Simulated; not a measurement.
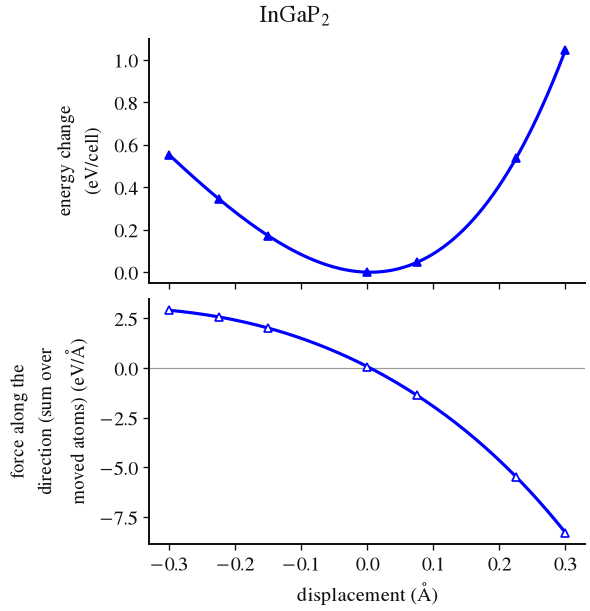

**Figure.** Energy change and force along the direction (sum over moved atoms) against displacement for InGaP₂, space group R3m (No. 160).

The energy rises on both sides of the starting structure, which is therefore the lowest of these points. The energy change is 0.55 eV/cell at displacement −0.300 Å and 1.05 eV/cell at 0.300 Å; the lowest computed point is at displacement 0.000 Å (0.00 eV/cell), in a single well. The force along the direction (sum over moved atoms) falls from 2.9 eV/Å at displacement −0.300 Å to −8.3 eV/Å at 0.300 Å, and changes sign near 0.00 Å. The harmonic force constant k (E = k x²/2 near the start) is 17 eV/Å².

Computed with an electronic-structure code: all atoms of one element of a crystal moved along a line, all else fixed, by plane-wave density functional theory with PAW datasets, free energies less that of the undisturbed cell; scalar-relativistic. Level: r2SCAN, no spin polarisation.

- wave cutoff: 500 eV
- k mesh: 12×12×12
- occupations: Gaussian
- smearing width: 0.05 eV
- k shift: (0, 0, 0) (mesh steps)
- start: as given
- moved element: P
- direction: (0, 0, −1) (Cartesian unit vector)

Structure:
```xyz
4
Lattice="2.0274 1.1705 6.6343 -2.0274 1.1705 6.6343 0.0000 -2.3410 6.6343" Properties=species:S:1:pos:R:3 pbc="T T T"
In    0.0000    0.0000    9.9564
Ga    0.0000    0.0000    0.0044
P     0.0000    0.0000    2.3799
P     0.0000    0.0000   12.5381
```

Caveats: reference crystal is not relaxed.

Time and hardware: 7 of the runs behind this (r2SCAN single point; inputs of 4 atoms) needed 93 to 95 s of wall time each (median 94 s), on one thread of Arm Neoverse V2. Launch command: `dft run input.yaml --threads 1 --pin off --max-ram 2560MiB --backend cpu --events-out ev --progress --plain --runs-dir out`. The hosts were shared, and the program was a development build.
